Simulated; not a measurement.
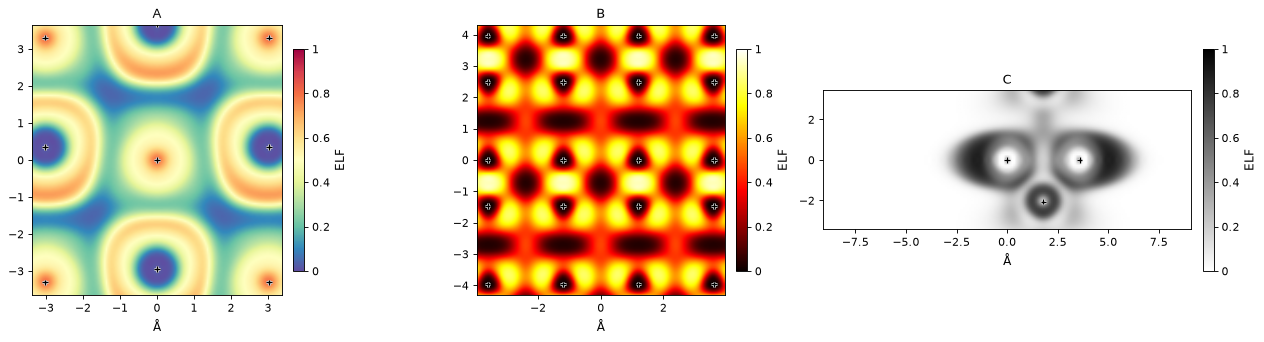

The ELF of 3 systems, each on a plane through atoms (crosses mark nuclei in the plane).

Method: DFT r2SCAN, scalar-relativistic, plane waves, PAW.

System 1: HgTe, the (001) plane of the conventional cell. Space group Cmcm; a structure from a database of computed crystals, not necessarily the ambient phase; changed on purpose from its base cell (strain +0.0250 x Voigt [1, -1, 0, 0, 0, 0], atoms carried along).

System 2: Te2Mo, the (110) plane of the conventional cell. Space group P-6m2; a cell that goes back to a database of computed crystals (as listed there, or changed since), not necessarily the ambient phase; computed without spin polarisation.

```
CELL_PARAMETERS angstrom
3.56023 0.00000 0.00000
-1.78012 3.08325 0.00000
0.00000 0.00000 17.52406
ATOMIC_POSITIONS crystal
Te 0.33333 0.66667 0.89786
Te 0.33333 0.66667 0.10214
Mo 0.00000 0.00000 0.00000
```

System 3: C, the (100) plane of the conventional cell. Space group P6₃/mmc; changed on purpose from its base cell (volume × 0.88, shape and atoms relaxed); computed pressure about 73 GPa in this cell.

Which map belongs to which system?

Answer. Panel A is system 1, HgTe: the plane holds Hg and Te. Hg–Te (2.95 Å): the ELF is about 0.40 at the midpoint and 0.25 at its lowest between the atoms. Panel B is system 3, C: the plane holds C. C–C (1.47 Å): the ELF peaks at about 0.95 between the atoms; a covalent bond. Panel C is system 2, Te2Mo: the plane holds Te and Mo. Te–Mo (2.73 Å): the ELF is about 0.60 at the midpoint.

Wall time of the runs: r2SCAN fixed-volume relaxation (8 atoms), 15 s on 2 threads; r2SCAN single point (2 runs, 3 to 4 atoms), 19 s to 2.8 min each on one thread. They ran on Intel Xeon 6975P-C (Granite Rapids) or Intel Xeon at 2.7 GHz. Launch command of the longest: `dft run input.yaml --threads 1 --pin off --max-ram 2560MiB --backend cpu --events-out ev --progress --plain --runs-dir out`. This isn't a like-for-like benchmark. The hosts were shared, so the times are rough. The program was a development build.
